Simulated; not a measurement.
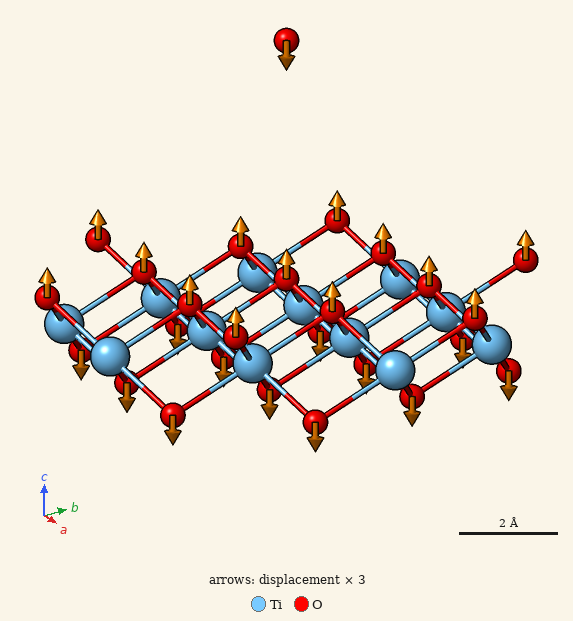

This is a relaxation of solid TiO2 (set up in R-3m). The starting structure is drawn; orange arrows show the displacements (the part carried along by the change of the cell is left out), magnified 3 times.

Style: ball-and-stick. Shown: the atoms within 5.8 Å of the atom that moves most (axes of the conventional cell (3 times the calculation's cell)), slightly off an axis. Lengths and directions refer to the drawn axes.

The run lets cell and atoms move.

Method: Kohn-Sham DFT of a periodic cell, r2SCAN, DFT+U, built-in PAW.

Input
```yaml
crystal:
  lattice:
    - [1.4973312015, 0.8644845722, 6.9815443949]
    - [-1.4973312015, 0.8644845722, 6.9815443949]
    - [0.0, -1.7289691445, 6.9815443949]
  atoms:
    - { symbol: Ti, position: [0.0, 0.0, 0.0] }
    - { symbol: O, position: [0.379533, 0.379533, 0.379533] }
    - { symbol: O, position: [0.620467, 0.620467, 0.620467] }
hamiltonian:
  xc: r2scan
  pseudopotentials: { kind: paw }
  hubbard: { sites: [{ species: Ti, l: d, u_eff: 3.0 }] }
kpoints:
  mp_grid: { grid: [10, 10, 10] }
scf:
  occupations: { method: fermi_dirac, width: 0.05 }
output:
  forces: true
  stress: true
  eigenvalues: true
relax:
  f_tol: 0.01
  max_steps: 40
  cell: { stress_tol: 0.05 }
```

Run as
```bash
dft run input.yaml --threads 2 --pin off --max-ram 5632MiB --backend cpu --events-out ev --progress --plain --runs-dir out
```

**Describe the change and its energy.**

Over 14 accepted moves (17 points after the start) the energy falls by 6.9 meV per atom. The largest force component goes from 0.44 to 0.0046 eV/Å. Pressure: −1.64 GPa at the start and 0.03 GPa at the end. The line search rejected the trial step at point 11 of the run, counted from 0. At 2 points the geometry stayed and the basis and grid were re-selected for the new cell (energy shift of 1.7 meV per atom at most each time). The largest moves relative to the cell, 0.22 Å, are those of O atoms. Ti stays in place. The volume changes by −24.7 %, with a = b 2.995 → 2.998 Å (+0.1 %), c 20.945 → 15.742 Å (−24.8 %). Some distances before and after: O–Ti 1.981 → 1.972 Å. The space group stays R-3m (No. 166).

The r2SCAN+U cell relaxation behind this (3 atoms in its input) needed 1.8 min (wall time) on 2 threads of Arm Neoverse V2, with a peak memory of 0.64 GiB. The host was shared, and the program was a development build.
